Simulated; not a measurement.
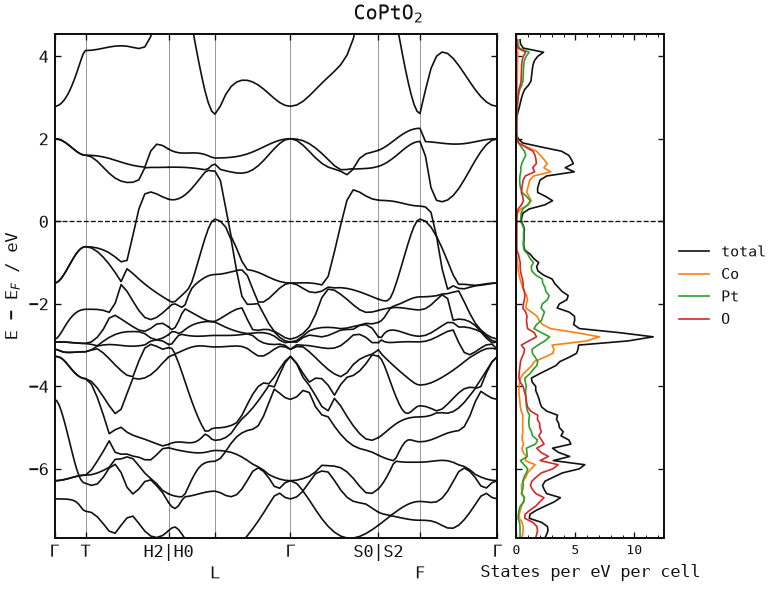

Band structure and density of states. Energies are counted from the Fermi level. The partial curves are projected on Löwdin-orthogonalised atomic shells.

Which Bravais lattice do the labels of the path belong to?

A rhombohedral lattice: the path Γ–T–H2|H0–L–Γ–S0|S2–F–Γ runs through the special points of its Brillouin zone.

System: CoPtO2, space group R-3m, 4 atoms in the cell.

```yaml
crystal:
  lattice:
    - [1.42886, 0.82495, 5.96662]
    - [-1.42886, 0.82495, 5.96662]
    - [0.00000, -1.64991, 5.96662]
  atoms:
    - { symbol: Co, position: [0.50000, 0.50000, 0.50000] }
    - { symbol: Pt, position: [0.00000, 0.00000, 0.00000] }
    - { symbol: O, position: [0.88803, 0.88803, 0.88803] }
    - { symbol: O, position: [0.11197, 0.11197, 0.11197] }
```

Computed with an electronic-structure code: DFT PBE+U, scalar-relativistic, plane waves, PAW, Ueff = 3.32 eV on Co d, no spin polarisation, 18×18×18 k mesh, 420 eV cutoff, Gaussian smearing of 0.1 eV.

Does this material conduct, going by its bands?

A metal: bands cross the Fermi level along this path.

What is the density of states at the Fermi level?

The density of states at the Fermi level isn't well fixed here: it changes fast, and within 0.3 eV it runs from 0.4 to 1.1 per eV and cell.

Which states dominate at the Fermi level?

By projected weight, the states within 0.3 eV of the Fermi level are Pt (90 %).

The run has no spin polarisation, so a magnetic state may lie lower. Spin-orbit coupling is left out, which matters for Pt.

Run time: the PBE+U single point behind this (4 atoms in its input) took 3 min (wall time) on one thread of Intel Xeon Platinum 8375C (Ice Lake), with a peak memory of 2.4 GiB. Command: `dft run input.yaml --threads 1 --pin off --max-ram 2560MiB --backend cpu --events-out ev --progress --plain --runs-dir out`. The host was shared with other jobs. The program was a development build.
